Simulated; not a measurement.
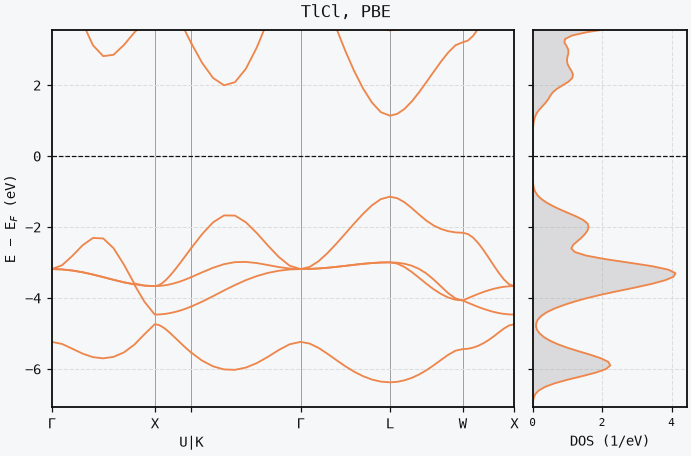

Band structure and density of states. Energies are counted from the Fermi level. The DOS curve is built from the levels of the k mesh with Gaussians 0.55 eV wide, which also blur the band edges; ripples of that width can come from the mesh.

Q: Which Bravais lattice do the labels of the path belong to?

A: A face-centred cubic lattice: the path Γ–X–U|K–Γ–L–W–X runs through the special points of its Brillouin zone.

System: rocksalt TlCl, space group Fm-3m (No. 225), 2 atoms in the primitive cell, relaxed with r2SCAN+rVV10.

Space group Fm-3m (No. 225). a = 6.360 Å, b = 6.360 Å, c = 6.360 Å, α = 90.00°, β = 90.00°, γ = 90.00°
```
atom  site  symmetry       x       y       z
  Tl    4a      m-3m  0.0000  0.0000  0.0000
  Cl    4b      m-3m  0.5000  0.0000  0.0000
```

Computed with an electronic-structure code: PBE, built-in PAW set, no spin polarisation, no spin-orbit coupling, 8×8×8 k mesh, 420 eV cutoff, Fermi-Dirac smearing of 0.02 eV.

Q: Read off the fundamental gap and say whether it is direct.

A: A semiconductor. The gap along this path is 2.28 eV and direct: both edges lie at L.

Spin-orbit coupling is left out, which matters for Tl. The usual form of TlCl is CsCl-type.

Time and hardware: the PBE band structure behind this (2 atoms in its input) took 1.2 s on 2 threads of Intel Xeon Platinum 8488C (Sapphire Rapids), with a peak memory of 0.38 GiB. Command: `dft run input.yaml --threads 2 --pin off --max-ram 2211MiB --backend cpu --events-out ev --progress --plain --runs-dir out`. The host was shared, so the time is rough. The program was a development build.
